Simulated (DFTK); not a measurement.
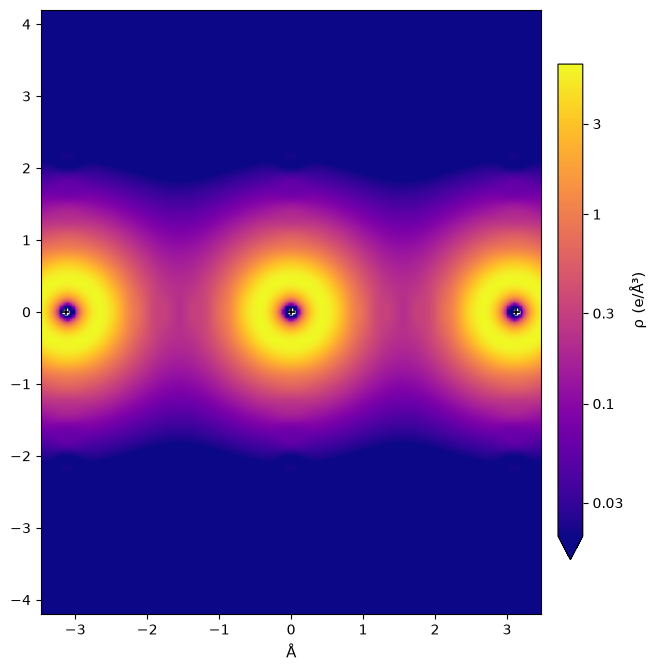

The valence electron density on a plane through atoms (crosses mark nuclei in the plane).

Computed with DFTK 0.8.2, Kohn-Sham DFT of a periodic cell, PBEsol, dojo.nc.sr.PBEsol.v0_4_1.standard.upf.

Candidates:
A. HfO2, a = 3.56 Å, b = 3.56 Å, c = 5.17 Å, α = 90.00°, β = 90.00°, γ = 90.00°. Space group P4₂/nmc; a cell that goes back to a database of computed crystals (as listed there, or changed since), not necessarily the ambient phase.
B. Bi, a = 3.13 Å, b = 3.13 Å, c = 23.80 Å, α = 90.00°, β = 90.00°, γ = 90.00°. 
C. Si, a = 3.83 Å, b = 3.83 Å, c = 6.33 Å, α = 90.00°, β = 90.00°, γ = 120.00°. Space group P6₃/mmc; a cell that goes back to a database of computed crystals (as listed there, or changed since), not necessarily the ambient phase.

Which system is this?

Candidate B: Bi on the (010) plane of the calculation cell, a cut from vacuum to vacuum, which holds Bi. Bi–Bi (3.13 Å): ρ is about 0.21 e/Å³ halfway.

Wall time of the runs: PBEsol relaxation, 4 min; PBEsol single point (2 runs, 4 to 6 atoms), 4 to 12 min each. They ran on one thread of various Intel Xeon processors. Launch command: `julia --threads=1 run.jl`. Each time covers all that its run computed. The hosts were shared with other jobs.
